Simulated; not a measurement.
**ZrAsRu: densities and their changes**

Space group P-62m. The cell comes from a database of computed structures, not from a measurement.

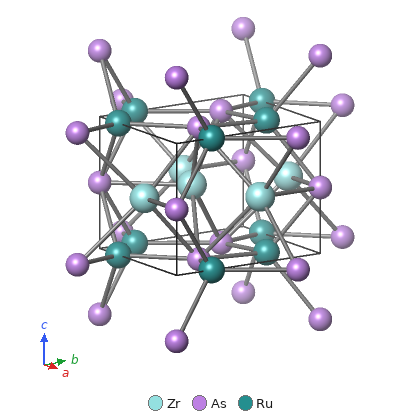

The conventional cell.

Input

```
crystal:
  lattice:
    - [6.601385807, 0.0, 0.0]
    - [-3.3006929035, 5.716967809, 0.0]
    - [0.0, 0.0, 3.91891128]
  atoms:
    - { symbol: Zr, position: [0.41805964, 0.41805964, 0.5] }
    - { symbol: Zr, position: [0.58194036, 0.0, 0.5] }
    - { symbol: Zr, position: [0.0, 0.58194036, 0.5] }
    - { symbol: As, position: [0.0, 0.0, 0.5] }
    - { symbol: As, position: [0.66666667, 0.33333333, 0.0] }
    - { symbol: As, position: [0.33333333, 0.66666667, 0.0] }
    - { symbol: Ru, position: [0.0, 0.2437339, 0.0] }
    - { symbol: Ru, position: [0.2437339, 0.0, 0.0] }
    - { symbol: Ru, position: [0.7562661, 0.7562661, 0.0] }
basis:
  ecutwfc: 500
  fft_grid_basis: typed
kpoints:
  mp_grid: { grid: [6, 6, 10] }
hamiltonian:
  xc: r2scan
  pseudopotentials: { kind: paw }
scf:
  occupations: { method: gaussian, width: 0.05 }
output:
  forces: true
  stress: true
  eigenvalues: true
  bader: true
  write_density: true
  volumetric_format: npy
  elf: true
```

Command:

```sh
dft run input.yaml --threads 2 --pin off --max-ram 4096MiB --backend cpu --events-out ev --progress --plain --runs-dir out
```

The picture shows the conventional cell (a = 6.60 Å, b = 6.60 Å, c = 3.92 Å, α = 90.00°, β = 90.00°, γ = 120.00°).

These are results of DFT r2SCAN, scalar-relativistic, plane waves, PAW, not measurements.

Core electrons are frozen (PAW), so the maps are meaningful between the atoms, not at the nuclei.

### 1. Bonding charge

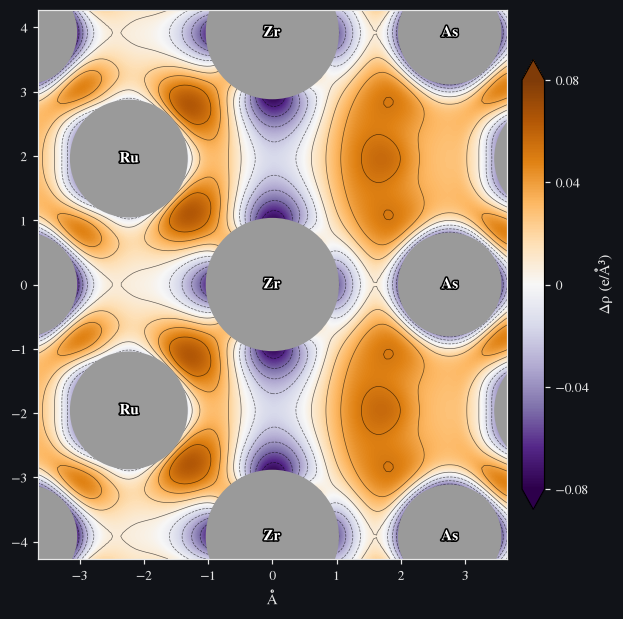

*Bonding charge density, ρ(crystal) − Σ ρ(neutral atoms): a map on the (010) plane of the conventional cell, with grey discs over the atomic cores. Cores are masked to 1.0 Å (Zr), 0.8 Å (As) and 0.9 Å (Ru).*

Q: Describe the bonding charge.

A: As–Ru (2.54 Å): Δρ is +0.04 e/Å³ at the midpoint. As–Zr (2.76 Å): Δρ is −0.006 e/Å³ at the midpoint, so little or no bond charge builds up halfway. Ru–Ru (2.79 Å): Δρ is +0.05 e/Å³ at the midpoint (this contact isn't in the plane drawn). Ru–Zr (2.97 Å): Δρ is +0.06 e/Å³ at the midpoint. Over the whole cell, outside the masked cores, the largest gain, 0.06 e/Å³, lies 1.3 Å from a ruthenium nucleus and 1.7 Å from a zirconium one, and the largest loss lies at the edge of the masked core of Ru. In all about 0.24 e an atom is rearranged against the free atoms. Bader charges: Zr +1.60, As −1.23 to −0.60 and Ru −0.58 e.

### 2. One group of states

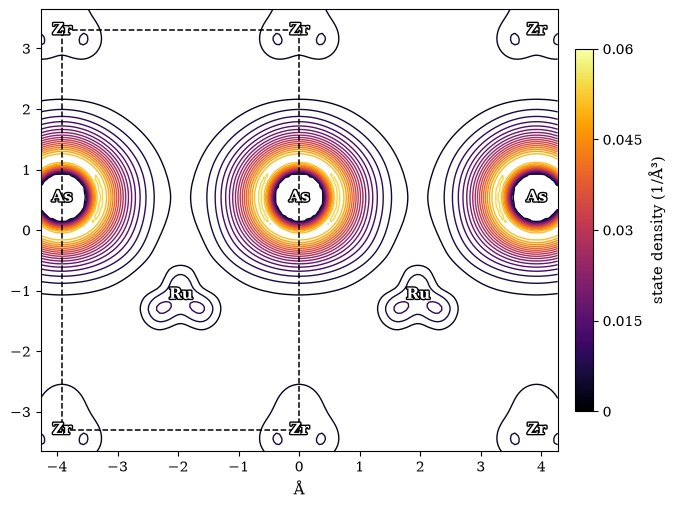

Density of the Kohn–Sham states from −13.8 to −12.1 eV about the Fermi level (a separate group of bands (semicore or deep states)), scaled to one electron a cell: a map on the (11̄0) plane of the conventional cell.

Q: Describe these states.

A: Löwdin projections on the PAW files' atomic orbitals give As 4s (70 %) and Zr 4d (10 %).
In space (atomic cells sized by Bader volumes) the density divides as As about 80 %, Ru about 15 % and Zr about 10 %.
The group holds 6 electrons when full, in the cell of the calculation (9 atoms).

### 3. Change of volume

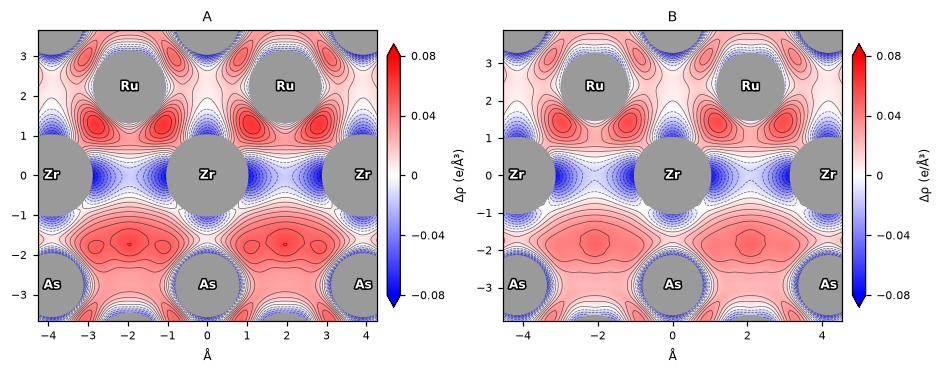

ZrAsRu: deformation density on the (11̄0) plane of the conventional cell at two volumes, with the same fractional coordinates and one colour scale. Grey discs cover the cores.

Q: Which panel is the larger cell, by how much, and what changes?

A: B is the larger cell: B has 120 % of the volume of A. From A to B, As–Ru goes from 2.54 to 2.69 Å, and Δρ at its midpoint from +0.04 to +0.03 e/Å³. From A to B, As–Zr goes from 2.76 to 2.93 Å, and Δρ at its midpoint from −0.006 to about zero e/Å³. The pressure is 0 GPa in A and −24 GPa in B. Bader charges in A: Zr +1.60, As −1.23 to −0.60 and Ru −0.58 e; in B: Zr +1.62, As −1.29 to −0.69 and Ru −0.53 e. The rearranged charge is 0.24 e an atom in A and 0.25 e in B.

### 4. Putting it together

Charge passes from Zr (Pauling electronegativity 1.33, the largest loss an atom) to As (2.18, the largest gain), the direction that the scale predicts; the Bader charges fall short of whole formal charges, as they usually do. The two pressures give a mean stiffness −ΔP/Δln V of about 130 GPa over this range, with the atoms held at their fractional positions.

Timing: 3 timed runs behind this (inputs of 9 atoms) needed 2.4 to 3.2 min of wall time each, on 2 threads of Arm Neoverse N1. The hosts were shared, and the program was a development build.
